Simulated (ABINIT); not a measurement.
# LaSb: phonon bands calculation (part 1 of 3)

System: LaSb (2 atoms in the cell).
Method: Kohn-Sham DFT of a periodic cell, LDA, JTH PAW LDA v2.0 sp, no spin polarisation (ABINIT 10.8.3).

The structure derives from an entry of the Crystallography Open Database.

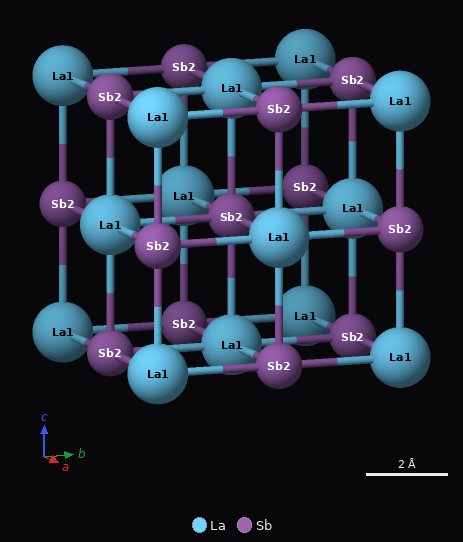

**Figure 1.** The input geometry (ball-and-stick view of the cell 4 times as large as that of the calculation, set on its symmetry axes, seen slightly off an axis; atoms are numbered from 1 in the order of the input). Near neighbours in the crystal (not all of them lie inside the picture): La has 6 Sb at 3.25 Å; Sb has 6 La at 3.25 Å.

**The input**
```
ndtset 4

pp_dirpath "./"
pseudos "La.LDA_PW-JTH.xml, Sb.LDA_PW-JTH_sp.xml"

acell 4.5891230099 4.5891230099 4.5891230099 Angstrom
rprim
     0.0000000000     0.7071067812     0.7071067812
     0.7071067812     0.0000000000     0.7071067812
     0.7071067812     0.7071067812     0.0000000000
ntypat 2
znucl 57 51
natom 2
typat 1 2
xred
            0.0            0.0            0.0
            1/2            1/2            1/2

ecut 15.0
pawecutdg 30.0

ngkpt 4 4 4
nshiftk 4
shiftk
     0.5000000000     0.5000000000     0.5000000000
     0.5000000000     0.0000000000     0.0000000000
     0.0000000000     0.5000000000     0.0000000000
     0.0000000000     0.0000000000     0.5000000000

ixc 7

nband 19
occopt 3
tsmear 0.05 eV

nstep 80

prteig 0
prtebands 0
prtwf 0
prtden 0
prtpot 0

kptopt1 1
tolvrs1 1.0e-11
prtwf1 1
tolwfr1 1.0e-14
nbdbuf1 4
nline1 6

rfphon2 1
rfatpol2 1 2
rfdir2 1 1 1
getwfk2 1
kptopt2 2
nqpt2 1
qpt2 0.0 0.0 0.0
tolvrs2 1.0e-8

rfphon3 1
rfatpol3 1 2
rfdir3 1 1 1
getwfk3 1
kptopt3 3
nqpt3 1
qpt3 1/2 0.0 0.0
tolvrs3 1.0e-8

rfphon4 1
rfatpol4 1 2
rfdir4 1 1 1
getwfk4 1
kptopt4 3
nqpt4 1
qpt4 1/2 1/2 0.0
tolvrs4 1.0e-8
```

**File mrgddb.in**
```
merged_DDB
LaSb
4
runo_DS1_DDB
runo_DS2_DDB
runo_DS3_DDB
runo_DS4_DDB
```

**File anaddb.abi**
```
ddb_filepath "merged_DDB"
output_file "anaddb.abo"
outdata_prefix "ana"
asr 1
chneut 0
dipdip 0
dieflag 0
enunit 0
ifcflag 1
brav 1
ngqpt 2 2 2
nqshft 1
q1shft 0.0 0.0 0.0
nqpath 10
ndivsm 6
qpath
     0.0000000000     0.0000000000     0.0000000000
     0.5000000000     0.0000000000     0.5000000000
     0.5000000000     0.2500000000     0.7500000000
     0.3750000000     0.3750000000     0.7500000000
     0.0000000000     0.0000000000     0.0000000000
     0.5000000000     0.5000000000     0.5000000000
     0.6250000000     0.2500000000     0.6250000000
     0.5000000000     0.2500000000     0.7500000000
     0.5000000000     0.5000000000     0.5000000000
     0.3750000000     0.3750000000     0.7500000000
prtdos 2
ng2qpt 20 20 20
dosdeltae 2.0e-5
```

Hardware: 1 thread of Arm Neoverse V1, 24 GiB of memory available, shared host.

Launch command:
```bash
abinit run.abi > log 2>&1
mrgddb < mrgddb.in > mrgddb.log 2>&1
anaddb anaddb.abi > anaddb.log 2>&1
```

**Output**
```
.Version 10.8.3 of ABINIT
 DATASET    1 : space group Fm -3 m (#225); Bravais cF (face-center cubic)
================================================================================
 Values of the parameters that define the memory need for DATASET  1.
     intxc =       0    ionmov =       0      iscf =      17    lmnmax =      32
     lnmax =       8     mgfft =      32  mpssoang =       4    mqgrid =    3001
     natom =       2  nloc_mem =       2    nspden =       1   nspinor =       1
    nsppol =       1      nsym =      48    n1xccc =       1    ntypat =       2
    occopt =       3   xclevel =       1
       mpw =        1292          nfft =       32768          nkpt =          10
 PAW method is used; the additional fine FFT grid is defined by:
   mgfftf=        45    nfftf =     91125
================================================================================
================================================================================

 DATASET    2 : space group Fm -3 m (#225); Bravais cF (face-center cubic)
================================================================================
 Values of the parameters that define the memory need for DATASET  2 (RF).
     intxc =       0      iscf =       7    lmnmax =      32     lnmax =       8
     mgfft =      32  mpssoang =       4    mqgrid =    3001     natom =       2
  nloc_mem =       2    nspden =       1   nspinor =       1    nsppol =       1
      nsym =      48    n1xccc =       1    ntypat =       2    occopt =       3
   xclevel =       1
      nfft =       32768          nkpt =         128
================================================================================
================================================================================

 DATASET    3 : space group Fm -3 m (#225); Bravais cF (face-center cubic)
================================================================================
 Values of the parameters that define the memory need for DATASET  3 (RF).
     intxc =       0      iscf =       7    lmnmax =      32     lnmax =       8
     mgfft =      32  mpssoang =       4    mqgrid =    3001     natom =       2
  nloc_mem =       2    nspden =       1   nspinor =       1    nsppol =       1
      nsym =      48    n1xccc =       1    ntypat =       2    occopt =       3
   xclevel =       1
      nfft =       32768          nkpt =         256
================================================================================
================================================================================

 DATASET    4 : space group Fm -3 m (#225); Bravais cF (face-center cubic)
================================================================================
 Values of the parameters that define the memory need for DATASET  4 (RF).
     intxc =       0      iscf =       7    lmnmax =      32     lnmax =       8
     mgfft =      32  mpssoang =       4    mqgrid =    3001     natom =       2
  nloc_mem =       2    nspden =       1   nspinor =       1    nsppol =       1
      nsym =      48    n1xccc =       1    ntypat =       2    occopt =       3
   xclevel =       1
      nfft =       32768          nkpt =         256
================================================================================
================================================================================

--------------------------------------------------------------------------------
------------- Echo of variables that govern the present computation ------------
--------------------------------------------------------------------------------
 -outvars: echo values of preprocessed input variables --------
            acell      8.6721856468E+00  8.6721856468E+00  8.6721856468E+00 Bohr
              amu      1.38905500E+02  1.21753000E+02
             ecut      1.50000000E+01 Hartree
           getwfk1          0
           getwfk2          1
           getwfk3          1
           getwfk4          1
             iscf1         17
             iscf2          7
             iscf3          7
             iscf4          7
              ixc           7
           jdtset        1    2    3    4
                       outvar_i_n : Printing only first  50 k-points.
           kptopt1          1
           kptopt2          2
           kptopt3          3
           kptopt4          3
         kptrlatt        4   -4    4     -4    4    4     -4   -4    4
          kptrlen      4.90572902E+01
            natom           2
            nband1         19
            nband2         19
            nband3         19
            nband4         19
           nbdbuf1          4
           nbdbuf2          2
           nbdbuf3          2
           nbdbuf4          2
           ndtset           4
            ngfft          32      32      32
          ngfftdg          45      45      45
             nkpt1         10
             nkpt2        128
             nkpt3        256
             nkpt4        256
            nline1          6
            nline2          4
            nline3          4
            nline4          4
             nqpt1          0
             nqpt2          1
             nqpt3          1
             nqpt4          1
            nstep          80
             nsym          48
           ntypat           2
                       prtocc : prtvol=0, do not print more k-points.
                       prtocc : prtvol=0, do not print more k-points.
                       prtocc : prtvol=0, do not print more k-points.
           occopt           3
        optdriver1          0
        optdriver2          1
        optdriver3          1
        optdriver4          1
        pawecutdg      3.00000000E+01 Hartree
           prtden           0
        prtebands           0
           prteig           0
            prtwf1          1
            prtwf2          0
            prtwf3          0
            prtwf4          0
              qpt1     0.00000000E+00  0.00000000E+00  0.00000000E+00
              qpt2     0.00000000E+00  0.00000000E+00  0.00000000E+00
              qpt3     5.00000000E-01  0.00000000E+00  0.00000000E+00
              qpt4     5.00000000E-01  5.00000000E-01  0.00000000E+00
           rfphon1          0
           rfphon2          1
           rfphon3          1
           rfphon4          1
            rprim      0.0000000000E+00  7.0710678120E-01  7.0710678120E-01
                       7.0710678120E-01  0.0000000000E+00  7.0710678120E-01
                       7.0710678120E-01  7.0710678120E-01  0.0000000000E+00
           shiftk      5.00000000E-01  5.00000000E-01  5.00000000E-01
          spgroup         225
           tolvrs1     1.00000000E-11
           tolvrs2     1.00000000E-08
           tolvrs3     1.00000000E-08
           tolvrs4     1.00000000E-08
           tolwfr1     1.00000000E-14
           tolwfr2     0.00000000E+00
           tolwfr3     0.00000000E+00
           tolwfr4     0.00000000E+00
           tsmear      1.83746611E-03 Hartree
            typat      1  2
           useylm           1
                       outvars : Printing only first  50 k-points.
           xangst      0.0000000000E+00  0.0000000000E+00  0.0000000000E+00
                       3.2450000001E+00  3.2450000001E+00  3.2450000001E+00
            xcart      0.0000000000E+00  0.0000000000E+00  0.0000000000E+00
                       6.1321612787E+00  6.1321612787E+00  6.1321612787E+00
             xred      0.0000000000E+00  0.0000000000E+00  0.0000000000E+00
                       5.0000000000E-01  5.0000000000E-01  5.0000000000E-01
            znucl       57.00000   51.00000

================================================================================

 chkinp: Checking input parameters for consistency, jdtset=   1.

 chkinp: Checking input parameters for consistency, jdtset=   2.

 chkinp: Checking input parameters for consistency, jdtset=   3.

 chkinp: Checking input parameters for consistency, jdtset=   4.

================================================================================
== DATASET  1 ==================================================================

--- !DatasetInfo
iteration_state: {dtset: 1, }
dimensions: {natom: 2, nkpt: 10, mband: 19, nsppol: 1, nspinor: 1, nspden: 1, mpw: 1292, }
cutoff_energies: {ecut:  15.0, pawecutdg:  30.0, }
electrons: {nelect:   1.60000000E+01, charge:   0.00000000E+00, occopt:   3.00000000E+00, tsmear:   1.83746611E-03, }
meta: {optdriver: 0, ionmov: 0, optcell: 0, iscf: 17, paral_kgb: 0, }
...

 Exchange-correlation functional for the present dataset will be:
  LDA: Perdew-Wang 92 LSD fit to Ceperley-Alder data - ixc=7
  J.P.Perdew and Y.Wang, PRB 45, 13244 (1992)

 Real(R)+Recip(G) space primitive vectors, cartesian coordinates (Bohr,Bohr^-1):
 R(1)=  0.0000000  6.1321613  6.1321613  G(1)= -0.0815373  0.0815373  0.0815373
 R(2)=  6.1321613  0.0000000  6.1321613  G(2)=  0.0815373 -0.0815373  0.0815373
 R(3)=  6.1321613  6.1321613  0.0000000  G(3)=  0.0815373  0.0815373 -0.0815373
 Unit cell volume ucvol=  4.6118025E+02 bohr^3
 Angles (23,13,12)=  6.00000000E+01  6.00000000E+01  6.00000000E+01 degrees

 Coarse grid specifications (used for wave-functions):

 getcut: wavevector=  0.0000  0.0000  0.0000  ngfft=  32  32  32
         ecut(hartree)=     15.000   => boxcut(ratio)=   2.11646

 Fine grid specifications (used for densities):

 getcut: wavevector=  0.0000  0.0000  0.0000  ngfft=  45  45  45
         ecut(hartree)=     30.000   => boxcut(ratio)=   2.05778

--- Pseudopotential description ------------------------------------------------
- pspini: atom type   1  psp file is ./La.LDA_PW-JTH.xml
 Pseudopotential format is: paw10
 basis_size (lnmax)=  8 (lmn_size= 32), orbitals=   0   0   1   1   2   2   3   3
 Spheres core radius: rc_sph= 2.51647158
 Shapefunction is SIN type: shapef(r)=[sin(pi*r/rshp)/(pi*r/rshp)]**2
 Radius for shape functions =  1.95079210
 Compensation charge density is not taken into account in XC energy/potential

- pspini: atom type   2  psp file is ./Sb.LDA_PW-JTH_sp.xml
 Pseudopotential format is: paw10
 basis_size (lnmax)=  4 (lmn_size=  8), orbitals=   0   0   1   1
 Spheres core radius: rc_sph= 2.30676011
 Shapefunction is SIN type: shapef(r)=[sin(pi*r/rshp)/(pi*r/rshp)]**2
 Radius for shape functions =  2.10122246
 Compensation charge density is not taken into account in XC energy/potential

   3.99258819E+03                                ecore*ucvol(ha*bohr**3)
--------------------------------------------------------------------------------

================================================================================

--- !BeginCycle
iteration_state: {dtset: 1, }
solver: {iscf: 17, nstep: 80, nline: 6, wfoptalg: 10, }
tolerances: {tolwfr: 1.00E-14, tolvrs: 1.00E-11, }
...

     iter   Etot(hartree)      deltaE(h)  residm     nres2
 ETOT  1  -37.875734846892    -3.788E+01 4.846E-01 1.116E+00
 ETOT  2  -38.034700712577    -1.590E-01 1.524E-04 4.060E-01
 ETOT  3  -38.033697681603     1.003E-03 4.494E-04 8.758E-02
 ETOT  4  -38.033492003283     2.057E-04 1.316E-04 3.285E-03
 ETOT  5  -38.033502614747    -1.061E-05 4.466E-06 4.022E-04
 ETOT  6  -38.033502384168     2.306E-07 8.562E-07 9.197E-06
 ETOT  7  -38.033502458174    -7.401E-08 5.328E-09 7.171E-06
 ETOT  8  -38.033502442072     1.610E-08 3.680E-08 3.528E-07
 ETOT  9  -38.033502444264    -2.192E-09 2.432E-09 8.096E-09
 ETOT 10  -38.033502444340    -7.556E-11 1.630E-10 5.749E-09
 ETOT 11  -38.033502444356    -1.582E-11 1.055E-11 1.696E-10
 ETOT 12  -38.033502444356     2.487E-13 2.280E-13 4.471E-11
 ETOT 13  -38.033502444356    -2.984E-13 1.067E-13 2.463E-12
 ETOT 14  -38.033502444356    -2.203E-13 9.632E-15 1.544E-13

 At SCF step   14  max residual=  9.63E-15 < tolwfr=  1.00E-14 AND nres2   =  1.54E-13 < tolvrs=  1.00E-11 =>converged.

 Cartesian components of stress tensor (hartree/bohr^3)
  sigma(1 1)=  7.42966940E-05  sigma(3 2)=  0.00000000E+00
  sigma(2 2)=  7.42966940E-05  sigma(3 1)=  0.00000000E+00
  sigma(3 3)=  7.42966940E-05  sigma(2 1)=  0.00000000E+00

--- !ResultsGS
iteration_state: {dtset: 1, }
comment   : Summary of ground state results
lattice_vectors:
- [  0.0000000,   6.1321613,   6.1321613, ]
- [  6.1321613,   0.0000000,   6.1321613, ]
- [  6.1321613,   6.1321613,   0.0000000, ]
lattice_lengths: [   8.67219,    8.67219,    8.67219, ]
lattice_angles: [ 60.000,  60.000,  60.000, ] # degrees, (23, 13, 12)
lattice_volume:   4.6118025E+02
convergence: {deltae: -2.203E-13, res2:  1.544E-13, residm:  9.632E-15, diffor: null, }
etotal    :  -3.80335024E+01
entropy   :   0.00000000E+00
fermie    :  -2.45594836E-01
cartesian_stress_tensor: # hartree/bohr^3
- [  7.42966940E-05,   0.00000000E+00,   0.00000000E+00, ]
- [  0.00000000E+00,   7.42966940E-05,   0.00000000E+00, ]
- [  0.00000000E+00,   0.00000000E+00,   7.42966940E-05, ]
pressure_GPa:  -2.1859E+00
xred      :
- [  0.0000E+00,   0.0000E+00,   0.0000E+00, La]
- [  5.0000E-01,   5.0000E-01,   5.0000E-01, Sb]
cartesian_forces: # hartree/bohr
- [ -0.00000000E+00,  -0.00000000E+00,  -0.00000000E+00, ]
- [ -0.00000000E+00,  -0.00000000E+00,  -0.00000000E+00, ]
force_length_stats: {min:   0.00000000E+00, max:   0.00000000E+00, mean:   0.00000000E+00, }
...

 Integrated electronic density in atomic spheres:
 ------------------------------------------------
 Atom  Sphere_radius  Integrated_density
    1        2.51647          7.86540451
    2        2.30676          2.44565411
```

The ABINIT run behind this took 21 min of wall time on one thread of Arm Neoverse V1. The machine was shared, so the time is rough.
